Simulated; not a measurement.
**Single-point calculation of GdSe (part 1 of 2)**

- system: GdSe (Fm-3m, 4 atoms in the cell)
- method: DFT, PBE, PAW with the program's default frozen-core files, fully relativistic files with spin-orbit coupling

The structure derives from an entry of the Crystallography Open Database. It belongs to a series of runs on one base structure; here: moments start +-; spin-orbit coupling, moments along 001, PAW files. Figures and captions count atoms from 1; the log counts them from 0 in places.

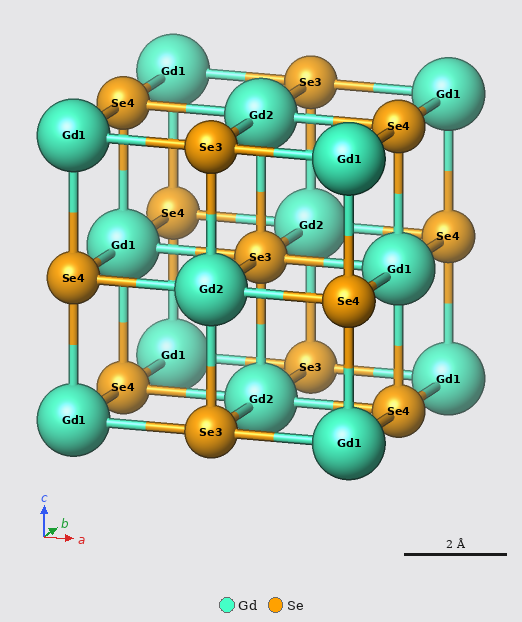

Fig. 1: The structure (ball-and-stick view of the cell 2 times as large as that of the calculation, set on its symmetry axes, seen slightly off an axis; atoms are numbered from 1 in the order of the input). An atom can appear more than once, as a periodic image. Near neighbours in the periodic cell (some may lie outside the picture): Gd has 6 Se at 2.89 Å; Se has 6 Gd at 2.89 Å.

### Results in brief

| quantity | value |
| --- | --- |
| outcome | converged |
| space group (tolerance 0.01 Å) | Fm-3m (225) |
| electrons treated | 68 |
| free energy | −29630.6200 eV |
| Fermi energy | 14.327 eV |
| net moment of the cell | 0.00 μB |
| integrated absolute moment | 13.76 μB |
| hardware | 2 threads of Arm Neoverse V1, 24 GiB of memory available, shared host |
| wall time | 2.7 min (CPU time 5.2 min) |
| peak memory | 1 GiB |

### Input file
```yaml
crystal:
  lattice:
    - [0.0, -2.8855, 2.8855]
    - [0.0, 2.8855, 2.8855]
    - [-5.771, 0.0, 0.0]
  atoms:
    - { symbol: Gd, position: [0.0, 0.0, 0.0], spin: 6.8, spin_axis: [-1.0, 0.0, 0.0] }
    - { symbol: Gd, position: [0.5, 0.5, 0.5], spin: 6.8, spin_axis: [1.0, 0.0, 0.0] }
    - { symbol: Se, position: [0.0, 0.0, 0.5] }
    - { symbol: Se, position: [0.5, 0.5, 0.0] }
magnetization:
  noncollinear: true
  spin_orbit: true
kpoints:
  mp_grid: { grid: [7, 7, 5] }
scf:
  occupations: { method: fermi_dirac, width: 0.05 }
  convergence: { dr2_threshold: 1.0e-09 }
  max_iter: 120
  lower_state_search: "off"
hamiltonian:
  xc: pbe
  pseudopotentials: { kind: paw_fr }
output:
  eigenvalues: false
  hubbard: { sites: [{ species: Gd, l: f }] }
  write_density: true
  write_potential: true
  elf: true
  volumetric_format: npy
```

Command:
```bash
dft run input.yaml --threads 2 --pin off --max-ram 6144MiB --backend cpu --events-out ev --progress --plain --runs-dir out
```

### What the program printed
```
settings of this run that can trade accuracy for cost: output.eigenvalues: false. Do not mix this run's numbers with those of runs without the same settings; the input reference describes each key
Gd: projections on atomic orbitals take those of the free atom [Kr 4d10] 4f7 5s2 5p6 5d1 6s2, of charge +0.00 (hamiltonian.pseudopotentials.projection_atoms); the dataset's partial waves leave at most 3.2e-4 of an orbital's norm unspanned inside its sphere
band count auto-derived: 92, from the close of a first SCF at 82 (N_el = 68.0; filled up to band 68; 82 by the electrons, moments and atoms)
Engine: dft, aarch64-unknown-linux-gnu
Pseudopotentials: kind: paw_fr
Pseudopotential: Gd, paw_fr, valence charge 18, recommended cutoff 420 eV (normal), Gd.paw#standard-fr
Pseudopotential: Se, paw_fr, valence charge 16, recommended cutoff 420 eV (normal), Se.paw#standard-fr
Functional definition: PBE
  parameter kappa = 0.804
  parameter beta = 0.06672455060314922
  exchange = pbe_x(kappa = kappa, mu = beta*pi^2/3)
  correlation = pbe_c(beta = beta)
Crystal: 4 atoms, lattice volume = 96.100 Å³
Basis set: ecut = 420 eV, 1875 PW (Γ)
Bands: 82, of which v1, the nominal top of the filled ones, is band 68 counted from 1 (67 counted from 0)
Symmetry: 16 space group operations + 16 with time reversal
Magnetic group: BNS 128.410 (UNI 1070), of the structure as read, at distance tolerance 4.6e-5 Å
k-points: 30 of 245
Projection manifold: j_resolved (fully-relativistic pseudo-atomic orbitals)
Non-local potential: Gd, projectors of the file, l = 0: 3, l = 1: 4, l = 2: 4, l = 3: 6
Non-local potential: Se, projectors of the file, l = 0: 2, l = 1: 4, l = 2: 6, l = 3: 2
PAW form: soft (Blöchl's): semilocal exchange-correlation on the pseudo side does not see the compensation charge
PAW one-centre angular grid: Gd, 590 points (default); XC on 64 Gauss nodes
PAW one-centre angular grid: Se, 590 points (default); XC on 96 Gauss nodes
Initial density: superposition of atomic densities (chi_scale 0.1, normalization cell, long waves kept (reshape's long-wave potential 0.00 eV rms))
Starting moments: Σ|m| = 13.6 μB on 2 of 4 sites
Initial wavefunctions: pseudopotential atomic-orbital guess
Functional: x = pbe(κ = 0.804, μ = 0.2195149727645171), c = pbe(β = 0.06672455060314922)
SCF iter   1: F=—  HF=-29633.989010 eV  |F-HF|=—  |Δ(HF+E_count)|=         —  Δρ=3.04e-1  dr2=1.10e2  dr2_m=8.25e0  ethr=3.10e-3  |M|=1.10e-15 ∫|m|=9.79e0 μB  |m|>n=0.0e0 m-floor=0.0e0 τ_xc=0.0e0 mc-row=0.0e0  β_m=0.30  ⟨swp⟩=5.5  Hψ=10061  notcnv=0
preconditioner: auto → Kerker (q_TF=auto, 2.575 Å⁻¹)  [metal: Δε(μ)=0.008 eV  Ē_g=8.296 eV  σ=0.050 eV  W_gap=0.04  n_scr=28 (ndim 8)  ℏωp=25.1 eV  f_vac=0.000  D(μ)=18.41/eV (n_scr^D=342)]
spin=Noncollinear: Kerker preconditioning applied to the charge; magnetization (m_x, m_y, m_z) channels mix plain (no charge-response kernel on spin).
SCF iter   2: F=—  HF=-29637.147827 eV  |F-HF|=—  |Δ(HF+E_count)|=    3.16e0  Δρ=2.84e-1  dr2=3.45e1  dr2_m=1.78e1  ethr=3.10e-3  |M|=2.50e-15 ∫|m|=1.35e1 μB  |m|>n=0.0e0 m-floor=0.0e0 τ_xc=4.0e-3 mc-row=0.0e0  β_m=1.00  ⟨swp⟩=10.7  Hψ=8236  notcnv=0  defer=69
SCF iter   3: F=—  HF=-29625.073101 eV  |F-HF|=—  |Δ(HF+E_count)|=    1.21e1  Δρ=7.70e-2  dr2=1.47e0  dr2_m=1.30e0  ethr=3.10e-3  |M|=1.52e-16 ∫|m|=1.34e1 μB  |m|>n=0.0e0 m-floor=0.0e0 τ_xc=2.8e-2 mc-row=0.0e0  β_m=1.00  ⟨swp⟩=7.3  Hψ=8313  notcnv=0  defer=54
SCF iter   4: F=—  HF=-29626.466044 eV  |F-HF|=—  |Δ(HF+E_count)|=    1.39e0  Δρ=4.47e-2  dr2=2.46e0  dr2_m=5.11e-2  ethr=2.16e-3  |M|=2.05e-15 ∫|m|=1.28e1 μB  |m|>n=0.0e0 m-floor=0.0e0 τ_xc=1.4e-2 mc-row=0.0e0  β_m=0.30  ⟨swp⟩=6.4  Hψ=5906  notcnv=0  defer=1
SCF iter   5: F=—  HF=-29628.674334 eV  |F-HF|=—  |Δ(HF+E_count)|=    2.21e0  Δρ=5.91e-2  dr2=1.64e0  dr2_m=7.71e-1  ethr=2.16e-3  |M|=1.52e-16 ∫|m|=1.39e1 μB  |m|>n=0.0e0 m-floor=0.0e0 τ_xc=7.8e-3 mc-row=0.0e0  β_m=1.00  ⟨swp⟩=5.7  Hψ=5742  notcnv=0  defer=9
SCF iter   6: F=—  HF=-29628.966292 eV  |F-HF|=—  |Δ(HF+E_count)|=   2.92e-1  Δρ=2.52e-2  dr2=5.82e-1  dr2_m=4.19e-4  ethr=2.16e-3  |M|=2.58e-15 ∫|m|=1.39e1 μB  |m|>n=0.0e0 m-floor=0.0e0 τ_xc=1.2e-2 mc-row=0.0e0  β_m=0.30  ⟨swp⟩=3.5  Hψ=3919  notcnv=0  defer=4
SCF iter   7: F=—  HF=-29629.774826 eV  |F-HF|=—  |Δ(HF+E_count)|=   8.09e-1  Δρ=1.14e-2  dr2=1.28e-1  dr2_m=2.01e-3  ethr=8.56e-4  |M|=8.73e-16 ∫|m|=1.38e1 μB  |m|>n=0.0e0 m-floor=0.0e0 τ_xc=7.1e-3 mc-row=0.0e0  β_m=0.30  ⟨swp⟩=4.5  Hψ=3938  notcnv=0  defer=11
Mixer restart at iter 7: flushing history
spin-set hold released at iteration 7 (site moments contracting): the magnetisation degrees of freedom join the quasi-Newton model from the next iteration; the mixer history was flushed
SCF iter   8: F=—  HF=-29630.199912 eV  |F-HF|=—  |Δ(HF+E_count)|=   4.25e-1  Δρ=4.70e-3  dr2=2.05e-2  dr2_m=4.87e-3  ethr=1.88e-4  |M|=9.86e-16 ∫|m|=1.37e1 μB  |m|>n=0.0e0 m-floor=0.0e0 τ_xc=4.5e-3 mc-row=0.0e0  β_m=0.63  ⟨swp⟩=3.0  Hψ=4721  notcnv=0  defer=1
SCF iter   9: F=—  HF=-29630.769711 eV  |F-HF|=—  |Δ(HF+E_count)|=   5.70e-1  Δρ=2.52e-2  dr2=5.52e-1  dr2_m=4.72e-2  ethr=3.01e-5  |M|=3.26e-15 ∫|m|=1.40e1 μB  |m|>n=0.0e0 m-floor=0.0e0 τ_xc=1.2e-3 mc-row=0.0e0  β_m=0.44  ⟨swp⟩=7.9  Hψ=6712  notcnv=0  defer=2
SCF iter  10: F=—  HF=-29630.622637 eV  |F-HF|=—  |Δ(HF+E_count)|=   1.47e-1  Δρ=4.17e-3  dr2=1.93e-2  dr2_m=2.58e-3  ethr=3.01e-5  |M|=1.90e-16 ∫|m|=1.38e1 μB  |m|>n=0.0e0 m-floor=0.0e0 τ_xc=1.2e-3 mc-row=0.0e0  β_m=0.54  ⟨swp⟩=6.5  Hψ=6866  notcnv=0  defer=3
SCF iter  11: F=—  HF=-29630.619459 eV  |F-HF|=—  |Δ(HF+E_count)|=   3.18e-3  Δρ=1.08e-3  dr2=5.96e-4  dr2_m=1.75e-4  ethr=2.84e-5  |M|=2.12e-15 ∫|m|=1.38e1 μB  |m|>n=0.0e0 m-floor=0.0e0 τ_xc=1.2e-3 mc-row=0.0e0  β_m=0.61  ⟨swp⟩=4.2  Hψ=4311  notcnv=0  defer=5
SCF iter  12: F=—  HF=-29630.619791 eV  |F-HF|=—  |Δ(HF+E_count)|=   3.32e-4  Δρ=7.24e-4  dr2=2.72e-4  dr2_m=1.05e-4  ethr=8.76e-7  |M|=1.52e-15 ∫|m|=1.38e1 μB  |m|>n=0.0e0 m-floor=0.0e0 τ_xc=1.2e-3 mc-row=0.0e0  β_m=0.80  ⟨swp⟩=2.6  Hψ=4392  notcnv=0  defer=2
SCF iter  13: F=—  HF=-29630.620010 eV  |F-HF|=—  |Δ(HF+E_count)|=   2.19e-4  Δρ=7.18e-4  dr2=3.48e-4  dr2_m=7.89e-5  ethr=3.99e-7  |M|=2.09e-15 ∫|m|=1.38e1 μB  |m|>n=0.0e0 m-floor=0.0e0 τ_xc=1.2e-3 mc-row=0.0e0  β_m=0.85  ⟨swp⟩=2.4  Hψ=4335  notcnv=0  defer=1
SCF iter  14: F=—  HF=-29630.619966 eV  |F-HF|=—  |Δ(HF+E_count)|=   4.42e-5  Δρ=3.83e-5  dr2=1.85e-6  dr2_m=3.04e-7  ethr=3.99e-7  |M|=3.60e-15 ∫|m|=1.38e1 μB  |m|>n=0.0e0 m-floor=0.0e0 τ_xc=1.2e-3 mc-row=0.0e0  β_m=0.91  ⟨swp⟩=2.1  Hψ=3304  notcnv=0  defer=1
SCF iter  15: F=—  HF=-29630.619967 eV  |F-HF|=—  |Δ(HF+E_count)|=   8.80e-7  Δρ=7.95e-5  dr2=6.03e-6  dr2_m=1.25e-6  ethr=2.73e-9  |M|=2.20e-15 ∫|m|=1.38e1 μB  |m|>n=0.0e0 m-floor=0.0e0 τ_xc=1.2e-3 mc-row=0.0e0  β_m=0.91  ⟨swp⟩=3.3  Hψ=5343  notcnv=0  defer=1
SCF iter  16: F=—  HF=-29630.619966 eV  |F-HF|=—  |Δ(HF+E_count)|=   5.75e-7  Δρ=3.60e-5  dr2=1.23e-6  dr2_m=1.82e-7  ethr=2.73e-9  |M|=8.73e-16 ∫|m|=1.38e1 μB  |m|>n=0.0e0 m-floor=0.0e0 τ_xc=1.2e-3 mc-row=0.0e0  β_m=0.89  ⟨swp⟩=2.1  Hψ=4537  notcnv=0  defer=1
SCF iter  17: F=—  HF=-29630.619966 eV  |F-HF|=—  |Δ(HF+E_count)|=   1.58e-7  Δρ=1.39e-5  dr2=1.20e-7  dr2_m=4.25e-8  ethr=1.81e-9  |M|=2.66e-16 ∫|m|=1.38e1 μB  |m|>n=0.0e0 m-floor=0.0e0 τ_xc=1.2e-3 mc-row=0.0e0  β_m=0.95  ⟨swp⟩=2.7  Hψ=3788  notcnv=0  defer=1
SCF iter  18: F=—  HF=-29630.619966 eV  |F-HF|=—  |Δ(HF+E_count)|=  9.60e-10  Δρ=3.90e-6  dr2=1.37e-8  dr2_m=2.57e-9  ethr=1.76e-10  |M|=4.55e-16 ∫|m|=1.38e1 μB  |m|>n=0.0e0 m-floor=0.0e0 τ_xc=1.2e-3 mc-row=0.0e0  β_m=0.97  ⟨swp⟩=2.0  Hψ=3021  notcnv=0
SCF iter  19: F=-29630.619966 eV  HF=-29630.619966 eV  |F-HF|=0.00e0  |Δ(HF+E_count)|=   1.24e-9  Δρ=4.51e-7  dr2=8.59e-11  dr2_m=4.50e-11  ethr=1.47e-12  |M|=7.59e-16 ∫|m|=1.38e1 μB  |m|>n=0.0e0 m-floor=0.0e0 τ_xc=1.2e-3 mc-row=0.0e0  ⟨swp⟩=2.7  Hψ=8379  notcnv=0
SCF 1, on 82 bands, converged in 19 iterations: F = -29630.619966 eV; the run's SCF on all bands comes behind
  greatest PAW one-centre occupation: 0.999 electrons in one spin orbital (limit 2), on the Se atom at site 2 (counted from 0), in its partial waves of l = 2
The result of the SCF on 82 bands, without forces or a stress, told ahead of the SCF on all bands, whose result is the run's:
SCF converged after 19 iterations
Magnetization: |M| = 0.0000 μB,  M = (-0.0000, +0.0000, +0.0000) μB
Absolute magnetization: 13.7603 μB (∫|m|, with the PAW one-centre terms)
  site 0: m = (-6.7406, -0.0000, -0.0000) μB, |m| = 6.7406 μB  (R = 1.19 Å)
  site 1: m = (+6.7406, +0.0000, -0.0000) μB, |m| = 6.7406 μB  (R = 1.19 Å)
  site 2: m = (-0.0086, +0.0000, -0.0000) μB, |m| = 0.0086 μB  (R = 1.19 Å)
  site 3: m = (+0.0086, -0.0000, +0.0000) μB, |m| = 0.0086 μB  (R = 1.19 Å)
Free energy (F): -29630.619966 eV
Harris-Foulkes:  -29630.619966 eV  (|F-HF|=0.00e0)
Internal energy: -29630.577195 eV  (E = F + TS)
E sigma→0 (E₀):  -29630.598581 eV
Entropy (-TS):   -0.042771 eV (-10.693 meV/atom)
Fermi energy:    14.327490 eV
--- Per-component energies (eV) ---
  E_band       = -617.935645
  E_kinetic    = 1045.859600
  E_local      = -8319.634224  (includes V_loc(G=0)·N_el)
  E_nonlocal   = -600.673543
  E_hartree    = 3869.954080
  E_xc         = -676.585849
  E_vxc        = -705.088352  (∫ρ·V_xc dr)
  E_paw        = -16748.095382  (= ΣΔE_a)
  E_vpaw       = 221.694487  (= ΣTr[D̂ρ^β])
  E_aug_tail   = -0.001218  (compensation charges beyond the density's cutoff)
  E_ewald      = -8201.400659
  E_smearing   = -0.042771  (= −TS)
  E_closure    = -0.000000  (closes the sum)
  Σ components = -29630.619966   (vs F -29630.619966, Δ=0.00e0)
Bands: 92, of which v1, the nominal top of the filled ones, is band 68 counted from 1 (67 counted from 0)
Projection manifold: j_resolved (fully-relativistic pseudo-atomic orbitals)
Initial density: handed on by an earlier stage of this run
Starting moments: Σ|m| = 13.6 μB on 2 of 4 sites; this step starts from the density that it was given
iter 1 solved again at ethr=1.06e-7 eV; its pass at ethr=3.10e-3 eV (dr2=7.23e-5 eV) is discarded
SCF iter   1: F=—  HF=-29630.619965 eV  |F-HF|=—  |Δ(HF+E_count)|=         —  Δρ=8.61e-7  dr2=2.11e-10  dr2_m=1.64e-10  ethr=1.06e-7  |M|=3.30e-15 ∫|m|=1.38e1 μB  |m|>n=0.0e0 m-floor=0.0e0 τ_xc=1.2e-3 mc-row=0.0e0  β_m=0.30  ⟨swp⟩=3.6  Hψ=19691  notcnv=0
eigensolver tolerance schedule: the retry pair's looser diagonalisation over-reported the residual by 342232.68 of it (diagonalisation noise at an unbounded share of the residual, at the tolerance the schedule requests for it); recorded, not acted on — ethr = c·dr2/N_el stays at c = 1.0e-1
preconditioner: auto → Kerker (q_TF=auto, 2.575 Å⁻¹)  [metal: Δε(μ)=0.039 eV  Ē_g=9.778 eV  σ=0.050 eV  W_gap=0.19  n_scr=28 (ndim 8)  ℏωp=24.0 eV  f_vac=0.000  D(μ)=4.92/eV (n_scr^D=36)]
spin=Noncollinear: Kerker preconditioning applied to the charge; magnetization (m_x, m_y, m_z) channels mix plain (no charge-response kernel on spin).
SCF iter   2: F=—  HF=-29630.619966 eV  |F-HF|=—  |Δ(HF+E_count)|=   6.92e-7  Δρ=2.73e-7  dr2=5.05e-11  dr2_m=5.71e-12  ethr=1.00e-12  |M|=1.67e-15 ∫|m|=1.38e1 μB  |m|>n=0.0e0 m-floor=0.0e0 τ_xc=1.2e-3 mc-row=0.0e0  β_m=0.33  ⟨swp⟩=5.8  Hψ=11496  notcnv=0
SCF iter   3: F=-29630.619966 eV  HF=-29630.619966 eV  |F-HF|=1.89e-10  |Δ(HF+E_count)|=  2.55e-11  Δρ=6.24e-7  dr2=3.25e-10  dr2_m=5.67e-11  ethr=1.00e-12  |M|=9.48e-16 ∫|m|=1.38e1 μB  |m|>n=0.0e0 m-floor=0.0e0 τ_xc=1.2e-3 mc-row=0.0e0  ⟨swp⟩=1.0  Hψ=8131  notcnv=0
SCF 2 converged in 3 iterations: F = -29630.619966 eV  dr2 = 3.25e-10
```

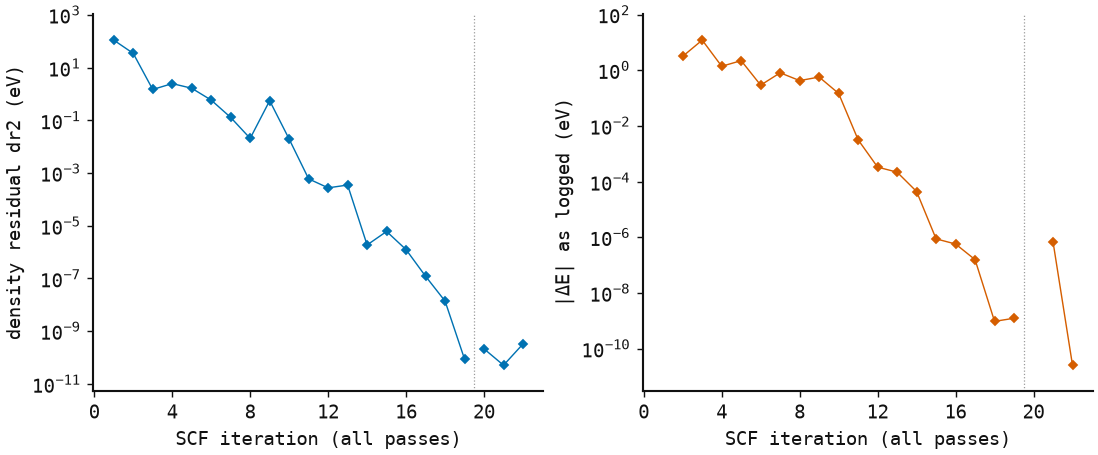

Fig. 2: Convergence of the self-consistent field: density residual dr2 and size of the energy change against the SCF iteration. The dotted line parts a first SCF on fewer bands from the closing SCF on all bands, which starts from the first one's density. The passes take 19 and 3 iterations.

```
SCF converged after 22 iterations (19 of them on 82 bands)
Magnetization: |M| = 0.0000 μB,  M = (+0.0000, +0.0000, +0.0000) μB
Absolute magnetization: 13.7603 μB (∫|m|, with the PAW one-centre terms)
  site 0: m = (-6.7405, +0.0000, -0.0000) μB, |m| = 6.7405 μB  (R = 1.19 Å)
  site 1: m = (+6.7405, +0.0000, +0.0000) μB, |m| = 6.7405 μB  (R = 1.19 Å)
  site 2: m = (-0.0086, +0.0000, +0.0000) μB, |m| = 0.0086 μB  (R = 1.19 Å)
  site 3: m = (+0.0086, -0.0000, -0.0000) μB, |m| = 0.0086 μB  (R = 1.19 Å)
Free energy (F): -29630.619966 eV
Harris-Foulkes:  -29630.619966 eV  (|F-HF|=1.89e-10)
Internal energy: -29630.577194 eV  (E = F + TS)
E sigma→0 (E₀):  -29630.598580 eV
Entropy (-TS):   -0.042772 eV (-10.693 meV/atom)
Fermi energy:    14.327485 eV
--- Per-component energies (eV) ---
  E_band       = -617.935758
  E_kinetic    = 1045.859522
  E_local      = -8319.635381  (includes V_loc(G=0)·N_el)
  E_nonlocal   = -600.673198
  E_hartree    = 3869.954997
  E_xc         = -676.585789
  E_vxc        = -705.088273  (∫ρ·V_xc dr)
  E_paw        = -16748.095467  (= ΣΔE_a)
  E_vpaw       = 221.694110  (= ΣTr[D̂ρ^β])
  E_aug_tail   = -0.001218  (compensation charges beyond the density's cutoff)
  E_ewald      = -8201.400659
  E_smearing   = -0.042772  (= −TS)
  E_closure    = 0.000000  (closes the sum)
  Σ components = -29630.619966   (vs F -29630.619966, Δ=0.00e0)
--- Occupation matrices: 2 shells (Löwdin-built; ε = 2.00e-2, provisional) ---
  Gd0 f_4F: site group Oh (m-3m); on the run's cell D4h (4/mmm)
  Gd0 f_4F spinor Tr n = 7.2564  λ = 0.015 0.015 0.024 0.043 0.045 0.045 0.080 0.998 0.998 0.998 0.999 0.999 0.999 0.999  [6× x(x2-3y2) 0.17 (T2u 0.47) G3/2u(0.51)/E1/2u(0.50) | z3 0.42 (T1u 0.85) G3/2u(0.88)/E3/2u(1.00) | 7× yz2 0.14 (T2u 0.43) G3/2u(0.58)/E3/2u(0.57)]
  Gd1 f_4F: site group Oh (m-3m); on the run's cell D4h (4/mmm)
  Gd1 f_4F spinor Tr n = 7.2564  λ = 0.015 0.015 0.024 0.043 0.045 0.045 0.080 0.998 0.998 0.998 0.999 0.999 0.999 0.999  [6× x(x2-3y2) 0.17 (T2u 0.47) G3/2u(0.51)/E1/2u(0.50) | z3 0.42 (T1u 0.85) G3/2u(0.88)/E3/2u(1.00) | 7× yz2 0.14 (T2u 0.43) G3/2u(0.58)/E3/2u(0.57)]
  Tr n, λ and their labels are of the run-group-symmetrised matrices; stabiliser: 32 of 64 elements of G0×{1,Θ} (closed), max defect 3.8e-15 at τ = 4.2e-3
settings of this run that can trade accuracy for cost: output.eigenvalues: false. Do not mix this run's numbers with those of runs without the same settings; the input reference describes each key
```

### File occupations.tsv
```
# site	symbol	l	channel	k	occupation	cluster	real_ylm_label	real_ylm_weight	cubic_label	cubic_weight	pseudocubic_irrep	site_irrep	w_site_irrep	cell_site_irrep	w_cell_site_irrep
# projection_atom_Gd: [Kr 4d10] 4f7 5s2 5p6 5d1 6s2
# site_irrep/w_site_irrep = the cluster's dominant irrep under the shell's site group (Mulliken, in the setting of the per-shell frame z, x; double-valued rows on a spinor block under rep=spin_orbital) and its weight, the cluster's purity; - without a site group
# cell_site_irrep/w_cell_site_irrep = the same under the site's group on the run's cell, the crystal's operations that keep its lattice, with its own per-shell comment where it differs; - as there, and where that group is no smaller or either group is refused
```
